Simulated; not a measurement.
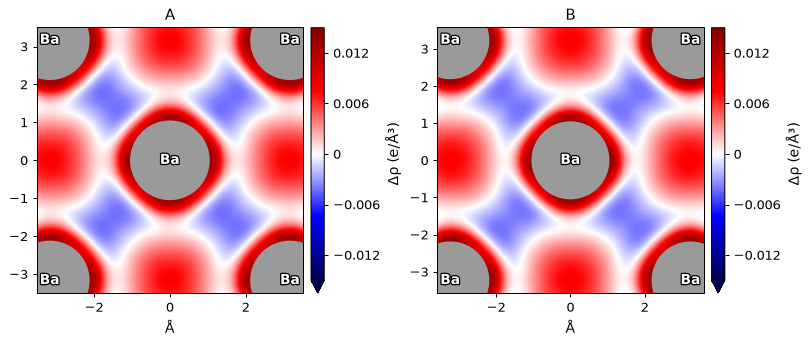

Ba: deformation density on the (010) plane of the conventional cell at two volumes, with the same fractional coordinates and one colour scale. Grey discs cover the cores. Panel A has 94 % of the volume of panel B.

Space group Fm-3m. This isn't the usual form at ambient conditions. The cell comes from a database of computed structures, not from a measurement.

Level of theory: DFT PBE, scalar-relativistic, plane waves, PAW.

Q: What changes between the database cell and the scaled one?

A: The pressure is −0.4 GPa in B and 0.2 GPa in A. The rearranged charge is 0.10 e an atom in B and 0.10 e in A.

Run times: of two timed runs behind this, the shorter needed 7.3 s of wall time and the longer 7.4 s, on one thread of Arm Neoverse N1. The hosts were shared, and the program was a development build.
